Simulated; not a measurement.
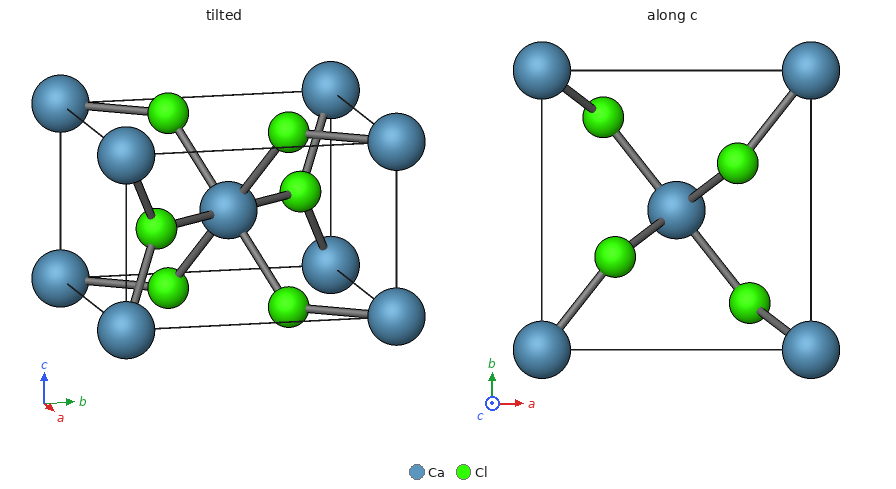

An orthographic ball-and-stick view of the structure, slightly off an axis and along the c axis. Atoms at the boundary of the conventional unit cell (the box) are drawn once for each face, edge or corner they touch. Cell: a = 6.25 Å, b = 6.49 Å, c = 4.15 Å, α = 90.00°, β = 90.00°, γ = 90.00°.

Origin of the cell: a structure as deposited in the Crystallography Open Database. Earlier steps of the study, as a rule a relaxation of our own, may have changed the cell and positions, so they can lie some per cent off the listed ones. It was run through an electronic-structure code as a DFT input.

> Give a description of the structure.

Its composition is CaCl₂. The lattice is primitive orthorhombic and the space group Pnnm (No. 58). Content of the cell: 2 Ca, 4 Cl (Z = 2). The neighbours of Ca are six Cl in a distorted octahedral arrangement at about 2.7 Å. The coordination shell of Cl holds three Ca at about 2.7 Å. The bonds build a three-dimensional framework.

Theory: DFT r2SCAN, scalar-relativistic, plane waves, PAW. Numerical settings: a cutoff energy of 500 eV, k-mesh 4×4×6, Gaussian smearing of 0.02 eV, no spin polarisation.

> What is the electronic character?

An insulator at this level, with a gap of 6.02 eV, direct.

> Give the Bader charge of each element.

Ca +1.62 e; Cl -0.81 e.

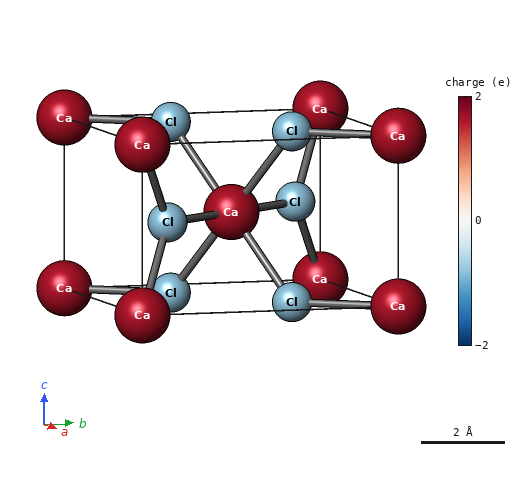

The atoms coloured by those charges. The run's cell of 6 atoms is drawn.

> Is this an equilibrium geometry for the method given?

Yes. All forces vanish to within 0.01 eV/Å. The pressure is 0.0 GPa, close to zero.

The r2SCAN single point behind this (6 atoms in its input) took 2.4 min of wall time on one thread of Arm Neoverse V1, with a peak memory of 1.1 GiB. The command was `dft run input.yaml --threads 1 --pin off --max-ram 2560MiB --backend cpu --events-out ev --progress --plain --runs-dir out`. The host was shared, and the program was a development build.
